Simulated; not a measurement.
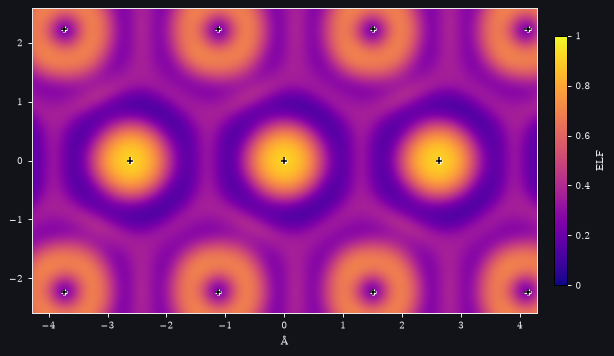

The electron localisation function on a plane through atoms (crosses mark nuclei in the plane).

The calculation used DFT PBEsol, scalar-relativistic, plane waves, PAW.

Candidates:
A. MnIr, a = 2.62 Å, b = 3.61 Å, c = 2.62 Å, α = 90.00°, β = 90.00°, γ = 90.00°. Space group Pmm2; not relaxed (largest force 1.0 eV/Å); spin-polarised.
B. Ge, a = 5.68 Å, b = 5.68 Å, c = 5.68 Å, α = 90.00°, β = 90.00°, γ = 90.00°. Space group Fd-3m.
C. Ta₂O₅, a = 5.24 Å, b = 5.24 Å, c = 9.58 Å, α = 90.00°, β = 90.00°, γ = 90.00°. Space group I4/mmm; a structure from a database of computed crystals, not necessarily the ambient phase.

### Which system is this?

Candidate A: MnIr on the (11̄0) plane of the conventional cell, which holds Mn and Ir. Mn–Ir (2.50 Å): the ELF is about 0.40 at the midpoint. Mn–Mn (2.62 Å): the ELF is about 0.30 at the midpoint.

Run times: 3 timed runs behind this (inputs of 2 to 8 atoms) needed 4.1 s to 2.2 min of wall time each, on 2 threads of AMD EPYC 9R45 (Zen 5) or Arm Neoverse N1. The hosts were shared, and the program was a development build.
